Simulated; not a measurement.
# Cu31O16 (cell with a defect): what the fields show

The calculation's input:

```
crystal:
  lattice:
    - [0.0, 8.5964821037, 0.0]
    - [0.0, 0.0, 8.5964821037]
    - [8.5964821037, 0.0, 0.0]
  atoms:
    - { symbol: Cu, position: [0.1250666602, 0.6250107747, 0.1250655276] }
    - { symbol: Cu, position: [0.6250907622, 0.1250192611, 0.1250697426] }
    - { symbol: Cu, position: [0.6250494015, 0.6250178849, 0.1249993821] }
    - { symbol: Cu, position: [0.1250623914, 0.125009034, 0.6251018094] }
    - { symbol: Cu, position: [0.1249966405, 0.6250171337, 0.6250505517] }
    - { symbol: Cu, position: [0.6251029709, 0.1249648336, 0.6251049716] }
    - { symbol: Cu, position: [0.6250463607, 0.6250359149, 0.625051133] }
    - { symbol: Cu, position: [0.3728898214, 0.3728065956, 0.1306397451] }
    - { symbol: Cu, position: [0.3784023897, 0.8717073426, 0.1250710384] }
    - { symbol: Cu, position: [0.8717176817, 0.3783973071, 0.1250845682] }
    - { symbol: Cu, position: [0.877397713, 0.8772806709, 0.1195986516] }
    - { symbol: Cu, position: [0.375244714, 0.3752115915, 0.6254480092] }
    - { symbol: Cu, position: [0.3729347045, 0.8770953165, 0.6250645424] }
    - { symbol: Cu, position: [0.8771510357, 0.3728582733, 0.6250872923] }
    - { symbol: Cu, position: [0.8748957681, 0.8748563697, 0.6247035162] }
    - { symbol: Cu, position: [0.3728543191, 0.1306951938, 0.3727672173] }
    - { symbol: Cu, position: [0.3752427266, 0.6255014197, 0.3752277833] }
    - { symbol: Cu, position: [0.8716772257, 0.1250392828, 0.3784829803] }
    - { symbol: Cu, position: [0.8770801977, 0.6249608793, 0.3730123526] }
    - { symbol: Cu, position: [0.3785003268, 0.1250914725, 0.8716897344] }
    - { symbol: Cu, position: [0.3729554884, 0.6250638887, 0.8770376981] }
    - { symbol: Cu, position: [0.8774815508, 0.1193517138, 0.8775396689] }
    - { symbol: Cu, position: [0.8748487327, 0.6245447668, 0.8748679631] }
    - { symbol: Cu, position: [0.130733676, 0.3727565181, 0.3727511647] }
    - { symbol: Cu, position: [0.1250407076, 0.8716495511, 0.3784395764] }
    - { symbol: Cu, position: [0.6255324074, 0.3752333835, 0.3752517685] }
    - { symbol: Cu, position: [0.6250121196, 0.8770574247, 0.373026162] }
    - { symbol: Cu, position: [0.1251062035, 0.3784531822, 0.8716724036] }
    - { symbol: Cu, position: [0.119452494, 0.8773369287, 0.877506297] }
    - { symbol: Cu, position: [0.6251365448, 0.3728935292, 0.877071061] }
    - { symbol: Cu, position: [0.6246113957, 0.8748386715, 0.874896538] }
    - { symbol: O, position: [0.4991048189, -0.0001847877, -0.0001570523] }
    - { symbol: O, position: [0.4980441324, 0.497995897, 0.0019463192] }
    - { symbol: O, position: [0.0037641114, 0.0036262717, 0.0039116376], spin: 1.5 }
    - { symbol: O, position: [-0.000164947, 0.4990598592, -0.0001721458] }
    - { symbol: O, position: [0.4979931109, 0.0020825105, 0.4980455709] }
    - { symbol: O, position: [0.5005324558, 0.5005242217, 0.5005024712] }
    - { symbol: O, position: [-0.0001784, -0.0002140333, 0.4991233156] }
    - { symbol: O, position: [0.0020969847, 0.4979062948, 0.4980082615] }
    - { symbol: O, position: [0.2465786822, 0.2465006206, 0.2464608805], spin: 1.5 }
    - { symbol: O, position: [0.2502747514, 0.7510009925, 0.2502802125] }
    - { symbol: O, position: [0.7510340761, 0.2502606317, 0.2503066077] }
    - { symbol: O, position: [0.7520545369, 0.7520286909, 0.2480539982] }
    - { symbol: O, position: [0.2503207108, 0.2502810506, 0.7510191446] }
    - { symbol: O, position: [0.2478900635, 0.7521215529, 0.7520978767] }
    - { symbol: O, position: [0.7522257433, 0.2478108435, 0.7521773277] }
    - { symbol: O, position: [0.7495627907, 0.7495379047, 0.7496029719] }
  host:
    lattice:
      - [4.2982410518, 0.0, 0.0]
      - [0.0, 4.2982410518, 0.0]
      - [0.0, 0.0, 4.2982410518]
    atoms:
      - { symbol: Cu, position: [0.25, 0.25, 0.25] }
      - { symbol: Cu, position: [0.25, 0.75, 0.75] }
      - { symbol: Cu, position: [0.75, 0.75, 0.25] }
      - { symbol: Cu, position: [0.75, 0.25, 0.75] }
      - { symbol: O, position: [0.0, 0.0, 0.0] }
      - { symbol: O, position: [0.5, 0.5, 0.5] }
basis:
  ecutwfc: 420
  xc_grid: 2
kpoints:
  mp_grid: { grid: [2, 2, 2], shift: [0.5, 0.5, 0.5] }
hamiltonian:
  xc: pbe
scf:
  occupations: { method: gaussian, width: 0.02 }
output:
  forces: true
  stress: false
  eigenvalues: true
  populations: true
  charged_corrections:
    defect_position: [0.125, 0.125, 0.125]
    epsilon: [[9.7516, 0.0, 0.0], [0.0, 9.7516, 0.0], [0.0, 0.0, 9.7516]]
  write_density: true
  write_potential: true
  elf: true
  volumetric_format: npy
magnetization:
  spin_polarized: true
relax:
  adjacent_minimum: "off"
  f_tol: 0.025
  max_steps: 60
```

Run with:

```sh
dft run input.yaml --threads 8 --pin off --max-ram 22528MiB --backend cpu --events-out ev --progress --plain --runs-dir out
```

The program warned that a starting moment wasn't kept; spin-polarised, but the moments vanished.

All numbers below come from DFT PBE, scalar-relativistic, plane waves, PAW.

The density is the valence pseudo-density of a PAW calculation; it isn't the true density close to the nuclei.

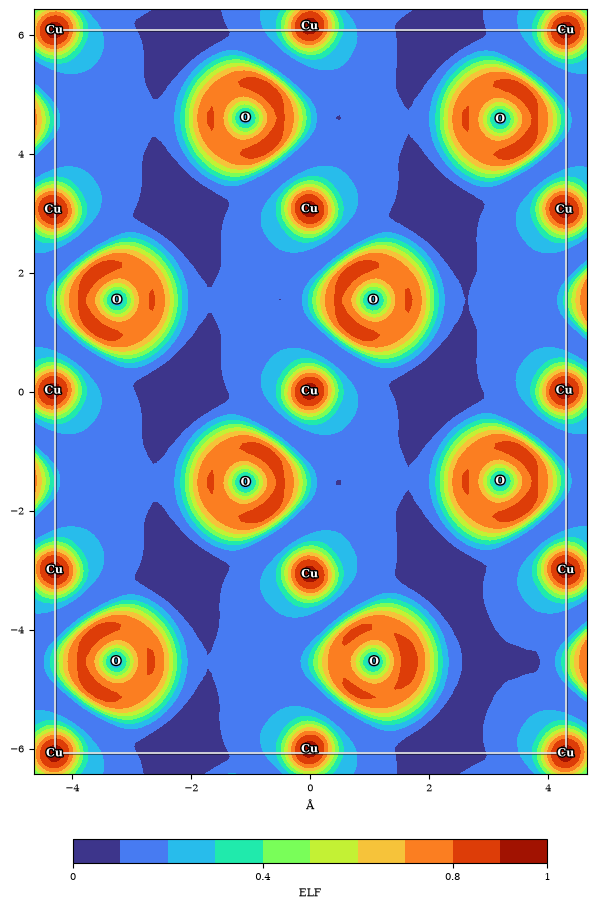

Figure 1. ELF on the (101) plane of the calculation cell.

> Describe what can be read from this map.

- The section cuts through Cu and O sites.
- Cu–O (1.86 Å): the ELF peaks at about 0.85 in the valence shell of O, 0.6 Å from its nucleus, and is about 0.25 at the midpoint (no localised pair shows between them).
- Cu–O (1.87 Å): the ELF peaks at about 0.85 in the valence shell of O, 0.6 Å from its nucleus, and is about 0.25 at the midpoint (no localised pair shows between them).
- The features right at Cu lie inside the PAW spheres, where the map follows smoothed inner orbitals and isn't to be read closely.

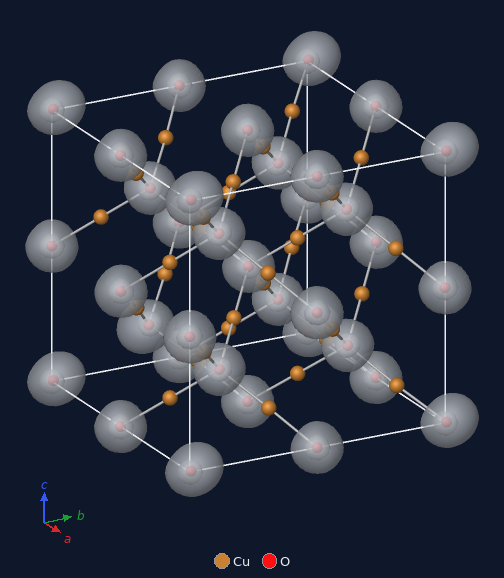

Figure 2. Isosurface of the ELF at 0.7 (grey), seen at an oblique angle. Only the valence region is drawn (cores and ρ < 0.01 e/Å³ removed). Sticks mark near contacts.

> Identify the bonds, lone pairs and shells in this picture.

The surface consists of 16 regions wrapped around O (the valence shell of each), counted in one cell of 47 atoms. Regions shared between cells count once.


Cu–O (1.83 Å): the ELF peaks at about 0.80 in the valence shell of O, 0.6 Å from its nucleus, and is about 0.25 at the midpoint: no shared electron pair shows on this line.

> Does the calculation make it a metal, or give it a gap?

It has no gap at the Fermi level in this calculation.

Timing: the PBE relaxation behind this (47 atoms in its input) took 4 min of wall time on 8 threads of Intel Xeon Platinum 8488C (Sapphire Rapids), with a peak memory of 8.7 GiB. The machine was shared with other jobs. The program was a development build.
